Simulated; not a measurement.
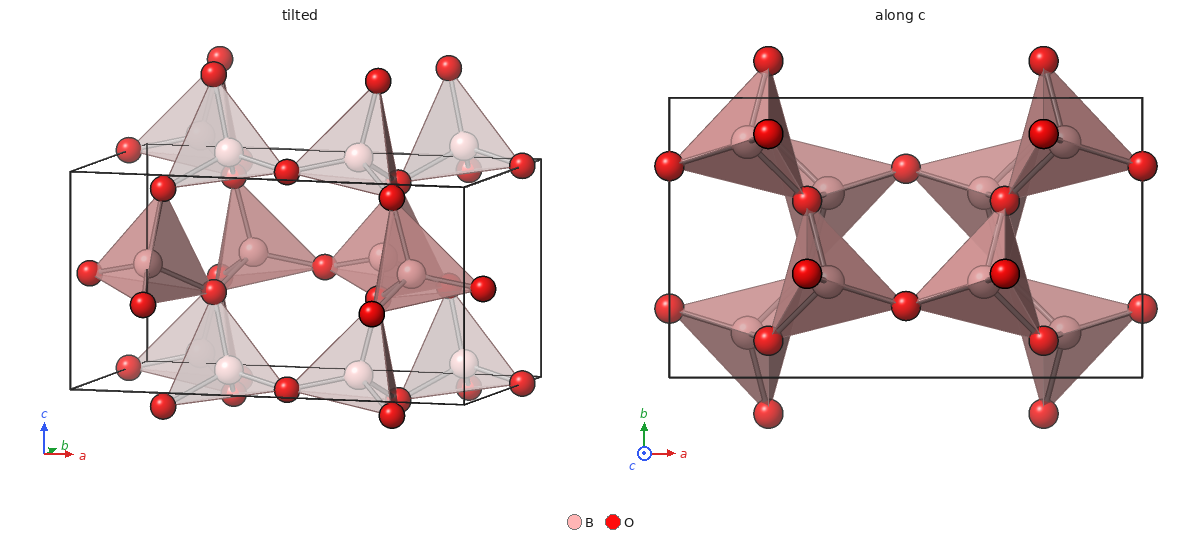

View slightly off an axis and along the c axis, drawn as a polyhedral model. The edges of the conventional unit cell are marked. Some neighbours outside the box are added.

B$_{2}$O$_{3}$, space group Cmc2_1 (No. 36), a = 7.808 Å, b = 4.617 Å, c = 4.132 Å, α = 90.00°, β = 90.00°, γ = 90.00°. The model was built from a structure listed in the Materials Project. Earlier steps of the study may have refined or changed the cell and positions. It was run through an electronic-structure code as a DFT input.

This one geometry was computed with an electronic-structure code (DFT, plane waves, PAW) at four levels of theory: PBE, PBE0, HSE06 and r2SCAN. It was relaxed beforehand with r2SCAN.

Question: Which level gives the highest pressure at this volume, and what does that say about its equilibrium volume?

Answer: Highest: PBE (6.4 GPa), which points to the largest equilibrium volume. Lowest, with the smallest volume: PBE0 (-1.9 GPa) and HSE06 (-1.9 GPa). Levels within 0.5 GPa of each other can't be told apart.

Question: How does the band gap change with the level of theory?

Answer: PBE: a gap of 8.65 eV, indirect; r2SCAN: a gap of 9.36 eV, indirect; HSE06: a gap of 10.63 eV, indirect; PBE0: a gap of 11.40 eV, indirect.

Question: Collect the results in a table.

Answer:
| level | cutoff (eV) | k-mesh of the run's cell | gap (eV) | pressure (GPa) |
| --- | --- | --- | --- | --- |
| PBE | 420 | 6×6×6 | 8.65 | 6.4 |
| PBE0 | 420 | 6×6×6 | 11.40 | -1.9 |
| HSE06 | 420 | 6×6×6 | 10.63 | -1.9 |
| r2SCAN | 500 | 6×6×6 | 9.36 | 0.0 |

Gaps are taken on the k-mesh, the band path or extra points of each run.

Wall times with 10 atoms in the input: PBE band structure, 11 s; r2SCAN single point, 12 s; HSE06 single point, 6 min; PBE0 single point, 7.6 min. They ran on 4 threads of AMD EPYC (Zen 3). Launch command: `dft run input.yaml --threads 4 --pin off --max-ram 6451MiB --backend cpu --events-out ev --progress --plain --runs-dir out`. This isn't a like-for-like benchmark. The hosts were shared, and the program was a development build.
